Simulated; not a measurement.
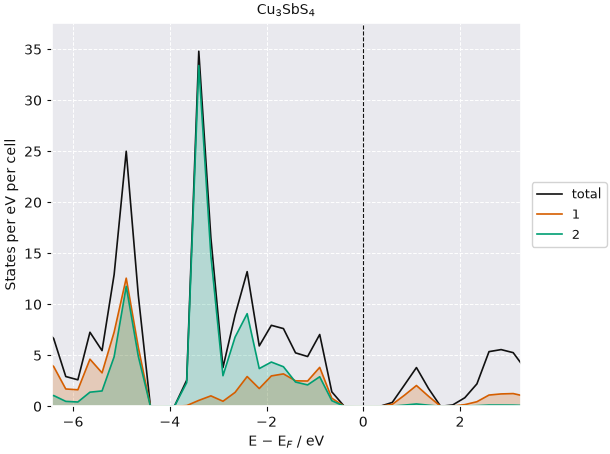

Density of states. Energies are counted from the Fermi level. The partial curves are projected on Löwdin-orthogonalised atomic shells.

The material is Cu3SbS4, space group I-42m (No. 121), 8 atoms in the cell.

Method: DFT with r2SCAN, PAW plane waves, Ueff = 3 eV on Cu d, spin-polarised, 5×5×5 k mesh, 500 eV cutoff, Fermi-Dirac smearing of 0.1 eV.

Question: Assign each number in the legend. The candidates: Cu 3d, S 3p.

Answer: 1 is S 3p; 2 is Cu 3d.

Question: Is there a gap at the Fermi level, and how wide?

Answer: There is a gap; over the k points computed it is 0.70 eV.

The atoms aren't at rest in this cell (largest force 1.2 eV/Å), so the relaxed material can differ. The run started without moments. Spin-orbit coupling is left out, which matters for Sb.

Timing: the run behind this (8 atoms in its input) needed 5.5 min of wall time on one thread (processor not recorded). The program was a development build.
